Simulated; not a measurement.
Consider ZnGeO3.

Space group R3c. The cell comes from a database of computed structures, not from a measurement.

```
Zn Ge O
1.0
     5.09373    0.00000    0.00000
    -2.54687    4.41130    0.00000
     0.00000    0.00000   13.26294
Zn Ge O
6 6 18
Direct
  0.66667 0.33333 0.61086
  0.33333 0.66667 0.94420
  0.00000 0.00000 0.27753
  0.00000 0.00000 0.77753
  0.66667 0.33333 0.11086
  0.33333 0.66667 0.44420
  0.66667 0.33333 0.83446
  0.00000 0.00000 0.50112
  0.33333 0.66667 0.16779
  0.66667 0.33333 0.33446
  0.33333 0.66667 0.66779
  0.00000 0.00000 0.00112
  0.98773 0.37471 0.73958
  0.32106 0.04137 0.40625
  0.65440 0.70804 0.07292
  0.38698 0.01227 0.73958
  0.72031 0.67894 0.40625
  0.05364 0.34560 0.07292
  0.95863 0.27969 0.40625
  0.62529 0.61302 0.73958
  0.29196 0.94636 0.07292
  0.95863 0.67894 0.90625
  0.62529 0.01227 0.23958
  0.29196 0.34560 0.57292
  0.72031 0.04137 0.90625
  0.38698 0.37471 0.23958
  0.05364 0.70804 0.57292
  0.32106 0.27969 0.90625
  0.98773 0.61302 0.23958
  0.65440 0.94636 0.57292
```

Computed with DFT PBE, scalar-relativistic, plane waves, PAW.

What makes up the frontier states of this crystal?

Answer. It is gapped, with a Kohn–Sham gap of 1.4 eV on the k-point mesh. The top of the valence band: O 2p (85 %) and Zn 3d (10 %) by Löwdin projection on a minimal orbital set; in space O about 85 %, Zn about 15 % and Ge little. The bottom of the conduction band: Ge 4s (35 %), O 2s (30 %) and Zn 4s (20 %) by Löwdin projection on a minimal orbital set; in space O about 60 %, Ge about 25 % and Zn about 15 %.

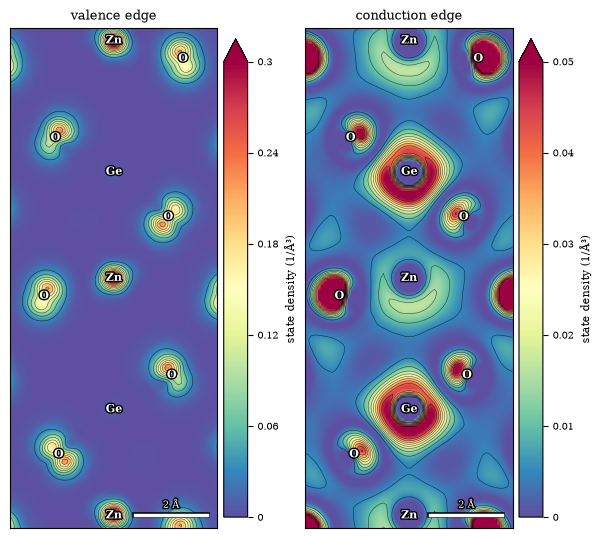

Computed densities of these states (windows −0.6 to 0.0 eV and +1.4 to +2.0 eV about the valence-band maximum) on the (100) plane of the conventional cell.

In a PAW calculation such maps are meaningful between the atoms, not at the nuclei.

Run times: of two timed runs behind this (inputs of 10 atoms), the shorter took 15 s of wall time and the longer 84 s, on 2 threads of Arm Neoverse N1. Launch command: `dft run input.yaml --threads 2 --pin off --max-ram 4096MiB --backend cpu --events-out ev --progress --plain --runs-dir out`. The hosts were shared, and the program was a development build.
